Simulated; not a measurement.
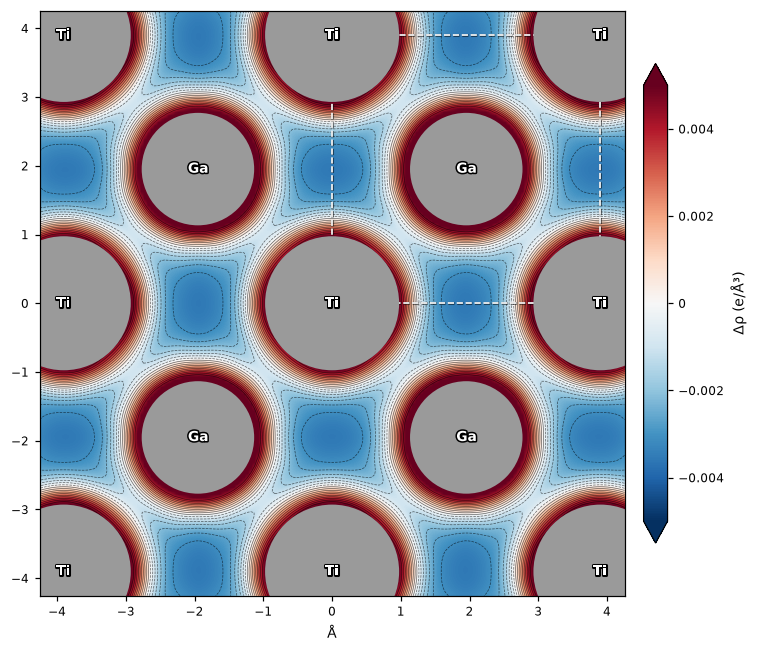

Ti$_{3}$Ga: difference of two self-consistent densities at the same geometry, ρ(LDA) − ρ(PBEsol), on the (001) plane of the conventional cell. Grey discs cover the cores, where the PAW densities can't be compared. Cores are masked to 1.0 Å (Ti) and 0.8 Å (Ga).

Space group I4/mmm. The cell comes from a database of computed structures, not from a measurement.

Both runs: unnamed code, scalar-relativistic, plane waves and PAW, same cutoff, k-points and PAW files (made with PBE).

```
Ti Ga
1.0
     3.90398    0.00000    0.00000
     0.00000    3.90398    0.00000
     0.00000    0.00000    8.52730
Ti Ga
6 2
Cartesian
  0.0000 1.9520 2.1318
  1.9520 0.0000 6.3955
  1.9520 0.0000 2.1318
  0.0000 1.9520 6.3955
  0.0000 0.0000 4.2636
  1.9520 1.9520 0.0000
  0.0000 0.0000 0.0000
  1.9520 1.9520 4.2636
```

**How does the change of level move the electrons?**

Against PBEsol, and outside the masked cores, the largest gain lies at the edge of the masked core of Ga, and the largest loss, 0.005 e/Å³, lies 1.8 Å from a titanium nucleus and 2.4 Å from a gallium one.
Bader charges are Ti +0.46 and Ga −1.37 e with PBEsol and Ti +0.43 and Ga −1.30 e with LDA. Among metals such charges hang on how the charge between the atoms is shared out.
At this volume the pressure is −4 GPa with PBEsol and −8 GPa with LDA.

Run times: 38 s (LDA) and 43 s (base cell), on 1 thread of Intel(R) Xeon(R) Platinum 8559C (Emerald Rapids), on a shared host.
